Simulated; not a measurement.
## Electronic structure of MoS₂ in real space

Input

```
crystal:
  lattice:
    - [0.0, 0.0, 6.124711447]
    - [3.1411847468, 5.4406915776, 0.0]
    - [-6.2823694938, 0.0, 0.0]
  atoms:
    - { symbol: Mo, position: [0.5, 0.0, 0.5] }
    - { symbol: Mo, position: [0.5, 0.0, 0.0] }
    - { symbol: Mo, position: [0.5, 0.5, 0.5] }
    - { symbol: Mo, position: [0.5, 0.5, 0.0] }
    - { symbol: S, position: [0.2165715692, 0.3333333333, 0.6666666667] }
    - { symbol: S, position: [0.2410625189, 0.3333333333, 0.1666666667] }
    - { symbol: S, position: [0.2410625189, 0.8333333333, 0.6666666667] }
    - { symbol: S, position: [0.2410625189, 0.8333333333, 0.1666666667] }
    - { symbol: S, position: [0.7589374811, 0.1666666667, 0.3333333333] }
    - { symbol: S, position: [0.7589374811, 0.1666666667, 0.8333333333] }
    - { symbol: S, position: [0.7589374811, 0.6666666667, 0.3333333333] }
    - { symbol: S, position: [0.7589374811, 0.6666666667, 0.8333333333] }
basis:
  ecutwfc: 420
kpoints:
  mp_grid: { grid: [8, 12, 12] }
hamiltonian:
  xc: pbesol
scf:
  occupations: { method: gaussian, width: 0.15 }
output:
  forces: true
  stress: true
  eigenvalues: true
  write_density: true
  write_potential: true
  elf: true
  volumetric_format: npy
```

Launched as:

```sh
dft run input.yaml --threads 1 --pin off --max-ram 2560MiB --backend cpu --events-out ev --progress --plain --runs-dir out
```

Below, planes, directions and counts refer to the conventional cell (a = 6.28 Å, b = 6.28 Å, c = 6.12 Å, α = 90.00°, β = 90.00°, γ = 120.00°).

Space group P3m1; a structure from a database of computed crystals, not necessarily the ambient phase; changed on purpose from its base cell (atom 5 (S) moved -0.150 A along Cartesian [0 0 1]); not relaxed (largest force 1.6 eV/Å); computed without spin polarisation.

The calculation used DFT PBEsol, scalar-relativistic, plane waves, PAW.

The density is the valence pseudo-density of a PAW calculation; it isn't the true density close to the nuclei.

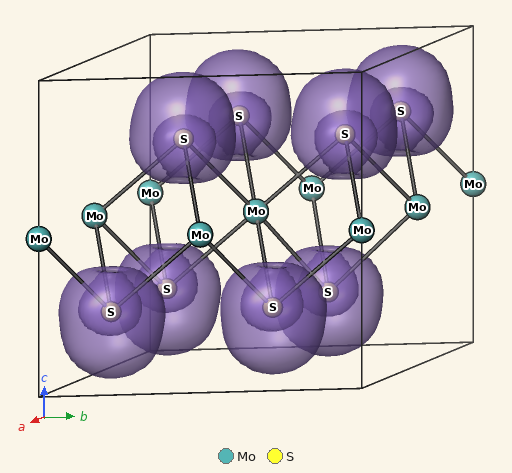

Figure 1. Isosurface of the ELF at 0.75 (purple), seen slightly off an axis. Core shells and regions of very low density are left out. Sticks mark near contacts.

Q: What do the ELF domains correspond to?

A: At this value the surface marks out eight regions wrapped around S (the valence shell of each), counted in one cell of 12 atoms. Regions shared between cells count once. Along the contacts the grid gives the following. Mo–S (2.41 Å): the ELF peaks at about 0.85 in the valence shell of S, 0.8 Å from its nucleus, and is about 0.40 at the midpoint. Mo–S (2.51 Å): the ELF peaks at about 0.85 in the valence shell of S, 0.8 Å from its nucleus, and is about 0.35 at the midpoint.

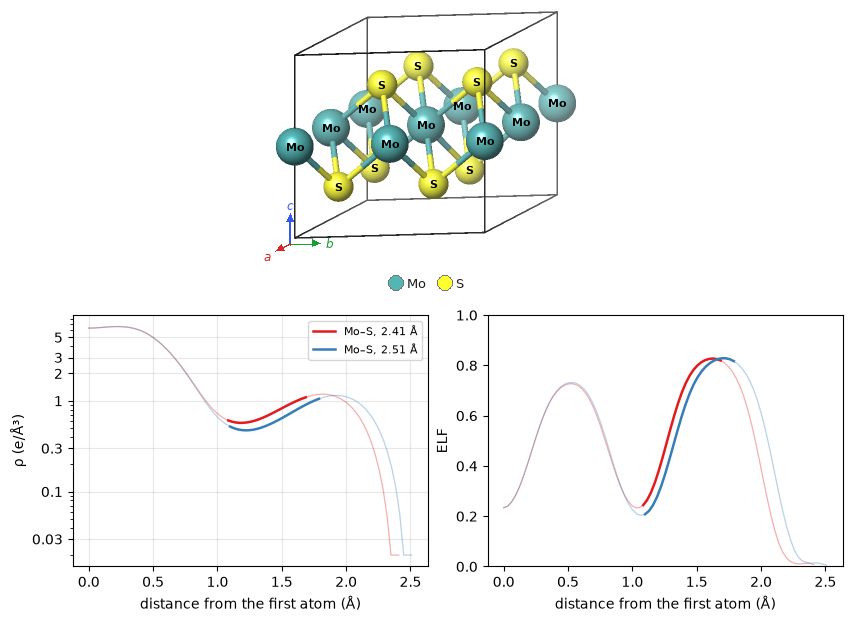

Figure 2. Valence pseudo-density and ELF along straight lines between neighbouring atoms. Thin, pale parts lie inside the atomic spheres. The structure is drawn too.

Q: What can be read from the curves?

A: Mo–S (2.41 Å): ρ is about 0.57 e/Å³ halfway; the ELF peaks at about 0.85 in the valence shell of S, 0.8 Å from its nucleus, and is about 0.40 at the midpoint.
Mo–S (2.51 Å): ρ is about 0.48 e/Å³ halfway; the ELF peaks at about 0.85 in the valence shell of S, 0.8 Å from its nucleus, and is about 0.35 at the midpoint.

Q: Does the calculation give a band gap?

A: It has no gap at the Fermi level in this calculation; for some compounds with open d or f shells that is a failure of the functional, or of the magnetic order tried, and not a property.

The PBEsol single point behind this (12 atoms in its input) needed 3.8 min (wall time) on one thread of Arm Neoverse V1, with a peak memory of 1.3 GiB. The host was shared, and the program was a development build.
